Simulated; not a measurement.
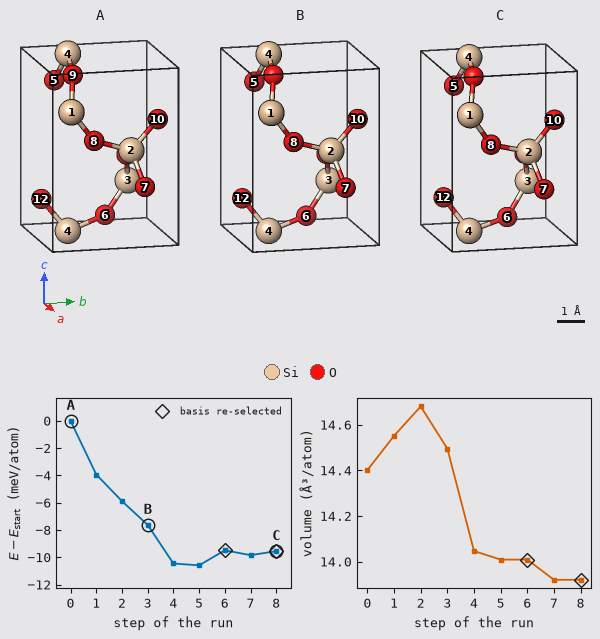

Frames of a relaxation of solid SiO$_{2}$ (set up in P4_12_12), marked on the history of the run. Style: ball-and-stick. Shown: the cell of the calculation, slightly off an axis.

The run lets cell and atoms move.

Computed with Kohn-Sham DFT of a periodic cell, PBE with D3(BJ), built-in PAW.

Input
```yaml
crystal:
  lattice:
    - [4.982, 0.0, 0.0]
    - [0.0, 4.982, 0.0]
    - [0.0, 0.0, 6.963]
  atoms:
    - { symbol: Si, position: [0.79897, 0.20103, 0.75] }
    - { symbol: Si, position: [0.70103, 0.70103, 0.5] }
    - { symbol: Si, position: [0.20103, 0.79897, 0.25] }
    - { symbol: Si, position: [0.29897, 0.29897, 0.0] }
    - { symbol: O, position: [0.10347, 0.23989, 0.82187] }
    - { symbol: O, position: [0.26011, 0.60347, 0.07187] }
    - { symbol: O, position: [0.89653, 0.76011, 0.32187] }
    - { symbol: O, position: [0.73989, 0.39653, 0.57187] }
    - { symbol: O, position: [0.60347, 0.26011, 0.92813] }
    - { symbol: O, position: [0.76011, 0.89653, 0.67813] }
    - { symbol: O, position: [0.39653, 0.73989, 0.42813] }
    - { symbol: O, position: [0.23989, 0.10347, 0.17813] }
hamiltonian:
  xc: pbe
  pseudopotentials: { kind: paw }
  dispersion: d3bj
kpoints:
  mp_grid: { grid: [6, 6, 4] }
scf:
  occupations: { method: fermi_dirac, width: 0.05 }
output:
  forces: true
  stress: true
  eigenvalues: true
relax:
  f_tol: 0.01
  max_steps: 40
  cell: { stress_tol: 0.05 }
```

Run as
```bash
dft run input.yaml --threads 4 --pin off --max-ram 11264MiB --backend cpu --events-out ev --progress --plain --runs-dir out
```

Question: Describe the path.

Answer: The largest moves relative to the cell, 0.13 Å, are those of O atoms. By element the largest moves are O 0.13 Å, Si 0.07 Å. The drawn cell changes as follows: a = b 4.982 → 4.947 Å (−0.7 %), c 6.963 → 6.826 Å (−2.0 %); the volume changes by −3.3 %. Among the contacts that change: O–Si 1.604 → 1.626 Å. Bond angles that change, for instance: Si–O–Si 146.6° → 140.6°. The space group stays P4_12_12 (No. 92). Over 6 accepted moves (8 points after the start) the energy falls by 9.5 meV per atom. The largest force component goes from 0.39 to 0.0021 eV/Å. Pressure: 4.79 GPa at the start and −0.03 GPa at the end. At 2 points the geometry stayed and the basis and grid were re-selected for the new cell (energy shift of 1.1 meV per atom at most each time). Cost: 63 s on 4 threads of Arm Neoverse V1 (shared host), peak memory 0.59 GiB. Energy changes below include the shifts from bases selected anew. From step 0 to 3: O atoms move most (0.05 Å), volume +0.6 %, energy −7.6 meV per atom. From step 3 to 8: O atoms move most (0.08 Å), volume −4.0 %, energy −1.9 meV per atom.
